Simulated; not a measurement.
## GdTl$_{3}$: single-point calculation

GdTl$_{3}$ (Pm-3m, 4 atoms in the cell), computed with DFT, PBEsol, PAW with the program's default frozen-core files, scalar-relativistic, spin-polarised.

The structure derives from an entry of the Crystallography Open Database. It belongs to a series of runs on one base structure; here: free moments from the typed start, PAW files. Figures and captions count atoms from 1; the log counts them from 0 in places.

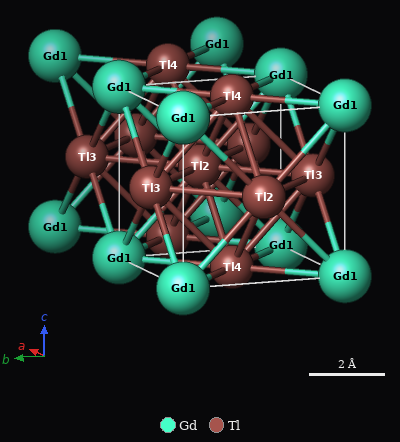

Fig. 1: The input geometry (ball-and-stick view of the cell of the calculation, repeated 2 × 1 × 1, seen at an oblique angle; atoms are numbered from 1 in the order of the input). An atom can appear more than once, as a periodic image. Near neighbours in the periodic cell (some may lie outside the picture): Gd has 12 Tl at 3.32 Å; Tl has 4 Gd at 3.32 Å and 8 Tl at 3.32 Å.

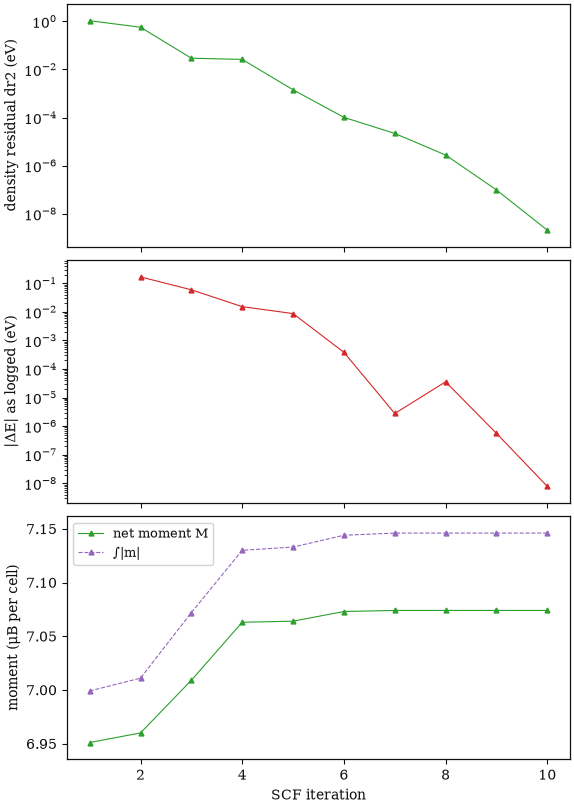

Fig. 2: Convergence of the self-consistent field: density residual dr2, size of the energy change and magnetic moment against the SCF iteration. The residual falls at every step. The net moment goes from 7.0 to 7.1 μB per cell.

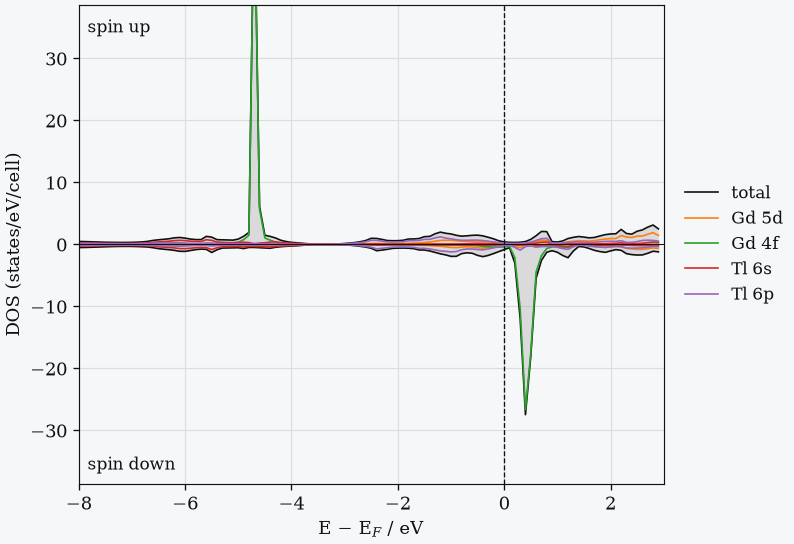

Fig. 3: Density of states (projected on Löwdin-orthogonalised atomic shells), with energies from the Fermi level. There are states at the Fermi level: a metal at this level of theory.

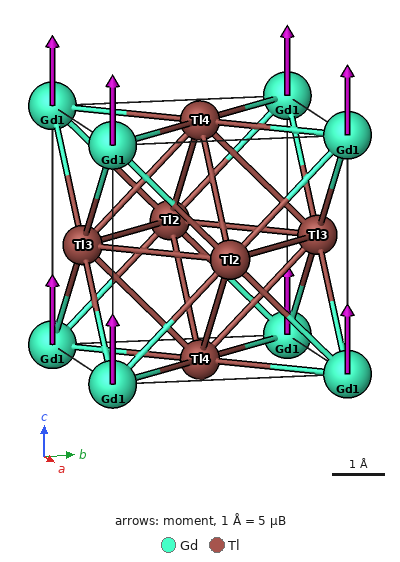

Fig. 4: Magnetic moments of the sites as pink arrows (ball-and-stick view of the cell of the calculation, seen slightly off an axis; atoms are numbered from 1 in the order of the input); small moments hardly show. The run is collinear, so the axis drawn is arbitrary. Site moments: Gd1 (7.00 μB). They are counted near the atoms and needn't add up to the moment of the cell.

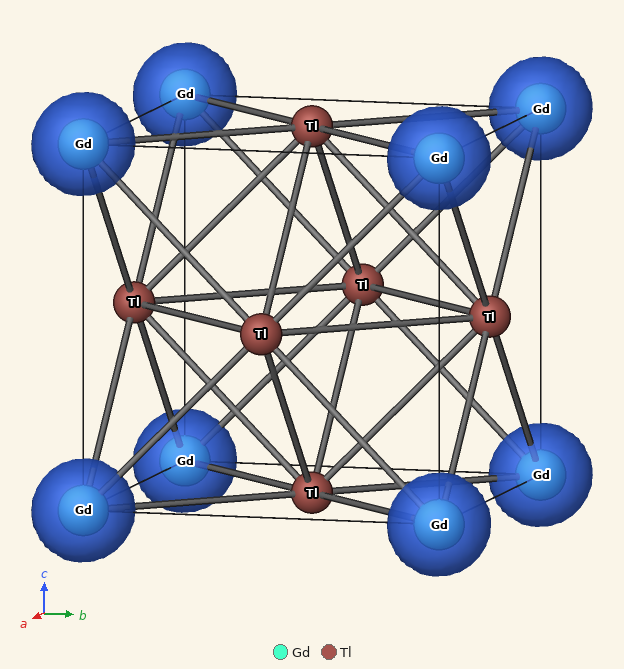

Fig. 5: Isosurfaces of the magnetisation density (up minus down) at +1.5 (blue) and −1.5 e/Å³ (red), seen slightly off an axis. Sticks mark near contacts. The outline is the cell set on symmetry axes. The cell of the calculation (4 atoms) carries 7.1 μB net. Only one sign reaches the isovalue. In a PAW calculation such maps are meaningful between the atoms, not at the nuclei.

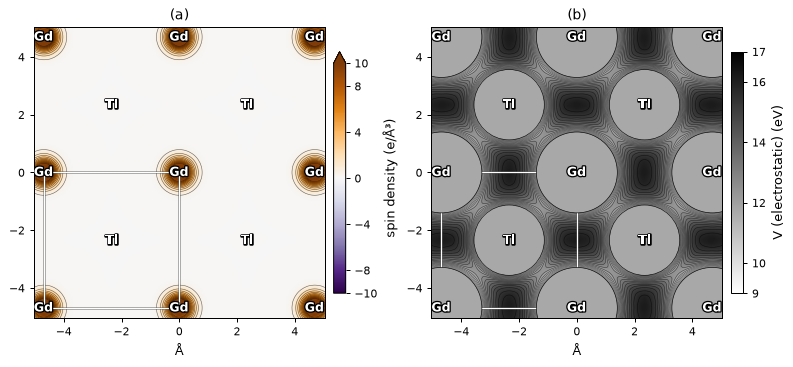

Fig. 6: (a) spin density; (b) electrostatic potential (local pseudopotential plus Hartree) felt by an electron on the (010) plane of the conventional cell. Grey discs, where drawn, cover atomic cores. The cell of the calculation (4 atoms) carries 7.1 μB net. Outside the cores the potential energy rises away from the atoms and is highest about 2.3 Å from the nearest atoms; outside the discs it spans about 7 eV, and its zero is arbitrary.

These pictures come from the run below.

### Input file
```yaml
crystal:
  lattice:
    - [4.69, 0.0, 0.0]
    - [0.0, 4.69, 0.0]
    - [0.0, 0.0, 4.69]
  atoms:
    - { symbol: Gd, position: [0.0, 0.0, 0.0], spin: 7.0 }
    - { symbol: Tl, position: [0.0, 0.5, 0.5] }
    - { symbol: Tl, position: [0.5, 0.0, 0.5] }
    - { symbol: Tl, position: [0.5, 0.5, 0.0] }
magnetization:
  spin_polarized: true
kpoints:
  mp_grid: { grid: [6, 6, 6] }
scf:
  occupations: { method: fermi_dirac, width: 0.05 }
hamiltonian:
  xc: pbesol
  pseudopotentials: { kind: paw }
output:
  forces: true
  stress: true
  eigenvalues: true
  populations: true
  dos: { projected: true, de: 0.1, e_range: [-8, 5] }
  write_density: true
  write_potential: true
  elf: true
  volumetric_format: npy
```

Run as:
```bash
dft run input.yaml --threads 2 --pin off --max-ram 6144MiB --backend cpu --events-out ev --progress --plain --runs-dir out
```

### The program's output
```
Gd: projections on atomic orbitals take those of the free atom [Kr 4d10] 4f7 5s2 5p6 5d1 6s2, of charge +0.00 (hamiltonian.pseudopotentials.projection_atoms); the dataset's partial waves leave at most 2.5e-4 of an orbital's norm unspanned inside its sphere
Engine: dft, aarch64-unknown-linux-gnu
Pseudopotentials: kind: paw
Pseudopotential: Gd, paw, valence charge 18, recommended cutoff 420 eV (normal), Gd.paw
Pseudopotential: Tl, paw, valence charge 13, recommended cutoff 420 eV (normal), Tl.paw
Functional definition: PBEsol
  exchange = pbesol_x
  correlation = pbesol_c
Crystal: 4 atoms, lattice volume = 103.162 Å³
Basis set: ecut = 420 eV, 2007 PW (Γ), exchange–correlation on 64×64×64 points (8 copies of the dense FFT grid, shifted against one another)
Bands: 39, of which v1, the nominal top of the filled ones, is band 29 counted from 1 (28 counted from 0)
Symmetry: 48 space group operations
Space group: Pm-3m (ITA 221), of the structure as read, at distance tolerance 4.7e-5 Å
Magnetic group: BNS 221.92 (UNI 1594), of the structure as read, at distance tolerance 4.7e-5 Å
k-points: 20 of 216
Non-local potential: Gd, projectors of the file, l = 0: 3, l = 1: 2, l = 2: 2, l = 3: 3
Non-local potential: Tl, projectors of the file, l = 0: 2, l = 1: 2, l = 2: 2, l = 3: 1
PAW form: soft (Blöchl's): semilocal exchange-correlation on the pseudo side does not see the compensation charge
PAW frozen core: Gd, regenerated for the run's functional, and the local potential with it (the file was generated under x = pbe(κ = 0.804, μ = 0.2195149727645171), c = pbe(β = 0.06672455060314922))
PAW frozen core: Tl, regenerated for the run's functional, and the local potential with it (the file was generated under x = pbe(κ = 0.804, μ = 0.2195149727645171), c = pbe(β = 0.06672455060314922))
PAW one-centre angular grid: Gd, 590 points (default); XC on 64 Gauss nodes
PAW one-centre angular grid: Tl, 590 points (default); XC on 64 Gauss nodes
Initial density: superposition of atomic densities (chi_scale 0.1, normalization cell)
Starting moments: Σ|m| = 7 μB on 1 of 4 sites
Initial wavefunctions: pseudopotential atomic-orbital guess
Functional: x = pbesol(κ = 0.804, μ = 0.12345679012345678), c = pbesol(β = 0.046)
iter 1 solved again at ethr=1.85e-3 eV; its pass at ethr=3.10e-3 eV (dr2=1.05e0 eV) is discarded
SCF iter   1: F=—  HF=-43116.619877 eV  |F-HF|=—  |Δ(HF+E_count)|=         —  Δρ=1.89e-2 (↑1.32e-2 ↓1.89e-2)  dr2=1.06e0  dr2_m=8.10e-2  M=6.951 μB ∫|m|=6.999 μB  β_m=0.30  ethr=1.85e-3  ⟨swp⟩=1.1  Hψ=7780  notcnv=0
Mixer restart at iter 1: flushing history
preconditioner: auto → Kerker (q_TF=auto, 2.471 Å⁻¹)  [metal: Δε(μ)=0.041 eV  Ē_g=11.646 eV  σ=0.050 eV  W_gap=0.20  n_scr=26 (ndim 8)  ℏωp=27.1 eV  f_vac=0.000  D(μ)=2.94/eV (n_scr^D=18)]
spin=Collinear: Kerker preconditioning applied to the charge; magnetization (m = ρ↑ − ρ↓) channel mixes plain (no charge-response kernel on spin).
SCF iter   2: F=—  HF=-43116.451611 eV  |F-HF|=—  |Δ(HF+E_count)|=   1.68e-1  Δρ=1.51e-2 (↑9.45e-3 ↓1.51e-2)  dr2=5.68e-1  dr2_m=5.57e-2  M=6.960 μB ∫|m|=7.011 μB  β_m=0.65  ethr=1.85e-3  ⟨swp⟩=1.0  Hψ=1560  notcnv=0
SCF iter   3: F=—  HF=-43116.392327 eV  |F-HF|=—  |Δ(HF+E_count)|=   5.93e-2  Δρ=4.52e-3 (↑2.94e-3 ↓4.52e-3)  dr2=2.93e-2  dr2_m=8.11e-3  M=7.009 μB ∫|m|=7.072 μB  β_m=0.82  ethr=9.97e-4  ⟨swp⟩=2.4  Hψ=3061  notcnv=0  defer=3
SCF iter   4: F=—  HF=-43116.407641 eV  |F-HF|=—  |Δ(HF+E_count)|=   1.53e-2  Δρ=2.59e-3 (↑2.20e-3 ↓2.59e-3)  dr2=2.61e-2  dr2_m=2.01e-4  M=7.063 μB ∫|m|=7.130 μB  β_m=0.65  ethr=5.14e-5  ⟨swp⟩=2.2  Hψ=3295  notcnv=0  defer=35
SCF iter   5: F=—  HF=-43116.398909 eV  |F-HF|=—  |Δ(HF+E_count)|=   8.73e-3  Δρ=7.76e-4 (↑5.36e-4 ↓7.76e-4)  dr2=1.43e-3  dr2_m=1.03e-4  M=7.064 μB ∫|m|=7.133 μB  β_m=0.83  ethr=4.57e-5  ⟨swp⟩=2.6  Hψ=3148  notcnv=0  defer=35
SCF iter   6: F=—  HF=-43116.399295 eV  |F-HF|=—  |Δ(HF+E_count)|=   3.86e-4  Δρ=1.63e-4 (↑1.37e-4 ↓1.63e-4)  dr2=1.02e-4  dr2_m=3.96e-6  M=7.073 μB ∫|m|=7.144 μB  β_m=0.91  ethr=2.51e-6  ⟨swp⟩=2.0  Hψ=3058  notcnv=0  defer=35
SCF iter   7: F=—  HF=-43116.399292 eV  |F-HF|=—  |Δ(HF+E_count)|=   2.78e-6  Δρ=6.02e-5 (↑4.37e-5 ↓6.02e-5)  dr2=2.19e-5  dr2_m=3.29e-7  M=7.074 μB ∫|m|=7.146 μB  β_m=0.96  ethr=1.79e-7  ⟨swp⟩=2.0  Hψ=2716  notcnv=0  defer=35
SCF iter   8: F=—  HF=-43116.399328 eV  |F-HF|=—  |Δ(HF+E_count)|=   3.57e-5  Δρ=1.53e-5 (↑1.52e-5 ↓1.53e-5)  dr2=2.78e-6  dr2_m=3.21e-9  M=7.074 μB ∫|m|=7.146 μB  β_m=0.98  ethr=3.85e-8  ⟨swp⟩=2.0  Hψ=2711  notcnv=0  defer=35
SCF iter   9: F=—  HF=-43116.399327 eV  |F-HF|=—  |Δ(HF+E_count)|=   5.61e-7  Δρ=4.44e-6 (↑3.72e-6 ↓4.44e-6)  dr2=9.85e-8  dr2_m=1.86e-9  M=7.074 μB ∫|m|=7.146 μB  β_m=0.99  ethr=4.88e-9  ⟨swp⟩=2.3  Hψ=2293  notcnv=0  defer=35
SCF iter  10: F=-43116.399327 eV  HF=-43116.399327 eV  |F-HF|=4.00e-10  |Δ(HF+E_count)|=   7.81e-9  Δρ=7.29e-7 (↑7.11e-7 ↓7.29e-7)  dr2=2.09e-9  dr2_m=3.60e-11  M=7.074 μB ∫|m|=7.146 μB  ethr=1.73e-10  ⟨swp⟩=10.1  Hψ=10467  notcnv=0
SCF 1 converged in 10 iterations: F = -43116.399327 eV  dr2 = 2.09e-9
  greatest PAW one-centre occupation: 0.998 electrons in one spin orbital (limit 2), on the Gd atom at site 0 (counted from 0), in its partial waves of l = 0
SCF converged after 10 iterations
Magnetization: 7.0740 μB (32.0370 up, 24.9630 down)
Absolute magnetization: 7.1457 μB (∫|ρ↑−ρ↓|, with the PAW one-centre terms)
Spin contamination: 0.0287 ħ² per cell (⟨S²⟩ above its minimum at these occupations)
Per-site moments (μB) at R_I (Å): [(6.995950025079391, 1.3679864565530246), (-0.0022177881442143805, 1.3679864565530246), (-0.0022177881442139685, 1.3679864565530246), (-0.002217788144213608, 1.3679864565530246)]
Free energy (F): -43116.399327 eV
Harris-Foulkes:  -43116.399327 eV  (|F-HF|=4.00e-10)
Internal energy: -43116.384614 eV  (E = F + TS)
E sigma→0 (E₀):  -43116.391971 eV
Entropy (-TS):   -0.014714 eV (-3.678 meV/atom)
Fermi energy:    12.858779 eV
--- Per-component energies (eV) ---
  E_band       = 93.939281
  E_kinetic    = 1408.087939
  E_local      = -4392.810151  (includes V_loc(G=0)·N_el)
  E_nonlocal   = 1251.402555
  E_hartree    = 1720.954627
  E_xc         = -918.291821
  E_vxc        = -680.141258  (∫ρ·V_xc dr)
  E_paw        = -36404.645086  (= ΣΔE_a)
  E_vpaw       = -934.507133  (= ΣTr[D̂ρ^β])
  E_aug_tail   = 0.000102  (compensation charges beyond the density's cutoff)
  E_ewald      = -5781.858745
  E_core_change = 0.775966  (= ΣΔE_core)
  E_smearing   = -0.014714  (= −TS)
  E_closure    = 0.000000  (closes the sum)
  Σ components = -43116.399327   (vs F -43116.399327, Δ=0.00e0)
--- Forces (eV/Å), atoms counted from 1 ---
  atom   1  Gd     0.00000000    -0.00000000     0.00000000
  atom   2  Tl     0.00000000    -0.00000000     0.00000000
  atom   3  Tl     0.00000000    -0.00000000     0.00000000
  atom   4  Tl     0.00000000     0.00000000     0.00000000
  max |Σ_I F_I| component: 2.02e-28 eV/Å
--- Stress (GPa, compression-positive) ---
        0.209256       0.000000       0.000000
       -0.000000       0.209256       0.000000
        0.000000      -0.000000       0.209256
  P = ⅓ Tr σ = 0.2093 GPa (2.093 kbar)
--- Band table (eV; the first three rows and the last of 40) ---
  k-point 0 ↑: bands = ["-32.4072", "-9.8541", "-9.8541", "-9.8541", "0.8678", "0.9000", "0.9000", "0.9000", "1.1318", "1.1318", "1.4641", "1.4641", "1.4641", "1.6879", "1.6879", "1.9082", "1.9900", "1.9900", "1.9900", "2.8053", "8.1651", "8.1651", "8.1651", "8.1717", "8.1717", "8.1717", "8.1773", "8.9447", "8.9447", "11.5948", "11.5948", "11.5948", "15.0374", "15.0374", "15.0374", "15.6036", "15.6036", "16.2553", "16.9709"]
  k-point 1 ↑: bands = ["-32.4071", "-9.8649", "-9.8548", "-9.8548", "0.9166", "0.9204", "0.9591", "0.9591", "1.1545", "1.1838", "1.4467", "1.4737", "1.4737", "1.6488", "1.6888", "1.8712", "1.9068", "1.9068", "1.9901", "3.0310", "7.9146", "8.1441", "8.1691", "8.1691", "8.1764", "8.1764", "8.1783", "8.2182", "9.0949", "11.6214", "11.6214", "12.2792", "14.1737", "14.7255", "14.7255", "15.0215", "15.7242", "17.0422", "17.6308"]
  k-point 2 ↑: bands = ["-32.4068", "-9.8863", "-9.8562", "-9.8562", "0.9536", "1.0504", "1.1239", "1.1239", "1.2042", "1.3139", "1.4079", "1.4862", "1.4862", "1.5371", "1.6843", "1.7017", "1.7017", "1.7775", "1.9902", "3.6947", "6.3650", "8.1027", "8.1741", "8.1741", "8.1802", "8.1814", "8.1890", "8.1890", "9.4665", "11.6032", "11.6032", "12.6774", "13.2898", "14.6675", "14.6675", "14.9898", "15.8378", "16.9956", "17.5020"]
  k-point 19 ↓: bands = ["-29.3508", "-7.6531", "-7.6531", "-7.6531", "1.0314", "1.0314", "1.0314", "1.0473", "1.2393", "1.2393", "1.2393", "1.5266", "1.5266", "1.5266", "1.5669", "1.5669", "1.9152", "1.9152", "1.9152", "7.0697", "7.0697", "7.0697", "9.4393", "10.9689", "10.9689", "10.9689", "13.2585", "13.2585", "13.2585", "13.2995", "13.2995", "13.2995", "13.3707", "15.8221", "16.6240", "16.6240", "17.6645", "17.6645", "17.6645"]
--- Löwdin populations: 4 sites ---
  site symbol       q [e]    m [muB]
     0     Gd     17.5969     7.1230
     1     Tl     13.1109    -0.0156
     2     Tl     13.1109    -0.0156
     3     Tl     13.1109    -0.0156
  spilling = 0.001235 (of n_electrons = 57.000000)
```

### File populations.tsv
```
# site	symbol	l	j	q_up	q_dn
# orbitals = lowdin
# n_electrons = 57.000000
# spilling = 0.001235
# projection_atom_Gd: [Kr 4d10] 4f7 5s2 5p6 5d1 6s2
0	Gd	0_5S	-	0.969064	0.972458
0	Gd	0_6S	-	0.174354	0.156243
0	Gd	1_5P	-	2.982696	2.974744
0	Gd	2_5D	-	1.238687	0.976604
0	Gd	3_4F	-	6.995166	0.156883
1	Tl	0_6S	-	0.672455	0.678707
1	Tl	1_6P	-	0.903511	0.913781
1	Tl	2_5D	-	4.971677	4.970777
2	Tl	0_6S	-	0.672455	0.678707
2	Tl	1_6P	-	0.903511	0.913781
2	Tl	2_5D	-	4.971677	4.970777
3	Tl	0_6S	-	0.672455	0.678707
3	Tl	1_6P	-	0.903511	0.913781
3	Tl	2_5D	-	4.971677	4.970777
```

### File v_z.tsv
```
# z_ang	v_es[eV]	v_tot_up[eV]	v_tot_dn[eV]
# format = dft-planar-average/11
# xc	pbesol
# density_cutoff_ev	1680
# datasets	Gd=:simpson_from_first_knot:soft:shift=-928461	Tl=:simpson_from_first_knot:soft:shift=-1050779
# lattice	4.690000000	0.000000000	0.000000000
# lattice	0.000000000	4.690000000	0.000000000
# lattice	0.000000000	0.000000000	4.690000000
# sites	4
# site	64	0.000000000	0.000000000	0.000000000
# site	81	0.000000000	2.345000000	2.345000000
# site	81	2.345000000	0.000000000	2.345000000
# site	81	2.345000000	2.345000000	0.000000000
0.000000	7.254071e-1	-1.223016e1	-1.203005e1
0.146563	1.033094e0	-1.179711e1	-1.159599e1
0.293125	1.953626e0	-1.049845e1	-1.029517e1
0.439688	3.474826e0	-8.373363e0	-8.168532e0
0.586250	5.530875e0	-5.571893e0	-5.369349e0
0.732813	7.899618e0	-2.446825e0	-2.256285e0
0.879375	1.008951e1	3.863376e-1	5.497557e-1
1.025938	1.154853e1	2.290134e0	2.415317e0
1.172500	1.211614e1	3.029495e0	3.117133e0
1.319063	1.190087e1	2.667125e0	2.724119e0
1.465625	1.073518e1	1.072962e0	1.103703e0
1.612188	8.656697e0	-1.632506e0	-1.624360e0
1.758750	6.307533e0	-4.730968e0	-4.737947e0
1.905313	4.306942e0	-7.481740e0	-7.497412e0
2.051875	2.914957e0	-9.485365e0	-9.505875e0
2.198438	2.135798e0	-1.064983e1	-1.067192e1
2.345000	1.891583e0	-1.102245e1	-1.104471e1
2.491563	2.135798e0	-1.064983e1	-1.067192e1
2.638125	2.914957e0	-9.485365e0	-9.505875e0
2.784688	4.306942e0	-7.481740e0	-7.497412e0
2.931250	6.307533e0	-4.730968e0	-4.737947e0
3.077813	8.656697e0	-1.632506e0	-1.624360e0
3.224375	1.073518e1	1.072962e0	1.103703e0
3.370938	1.190087e1	2.667125e0	2.724119e0
3.517500	1.211614e1	3.029495e0	3.117133e0
3.664063	1.154853e1	2.290134e0	2.415317e0
3.810625	1.008951e1	3.863376e-1	5.497557e-1
3.957188	7.899618e0	-2.446825e0	-2.256285e0
4.103750	5.530875e0	-5.571893e0	-5.369349e0
4.250313	3.474826e0	-8.373363e0	-8.168532e0
4.396875	1.953626e0	-1.049845e1	-1.029517e1
4.543438	1.033094e0	-1.179711e1	-1.159599e1
```

### Results in brief

- outcome: converged
- space group (tolerance 0.01 Å): Pm-3m (221)
- electrons treated: 57
- free energy: −43116.3993 eV
- Fermi energy: 12.859 eV
- net moment of the cell: 7.07 μB
- integrated absolute moment: 7.15 μB
- pressure: 0.21 GPa
- electronic character: metal
- largest force (length of the vector): under 0.001 eV/Å
- hardware: 2 threads of Arm Neoverse V2, 24 GiB of memory available, shared host
- wall time: 7 s (CPU time 13 s)
- peak memory: 0.48 GiB

Spin–orbit coupling is left out, which matters for Tl.
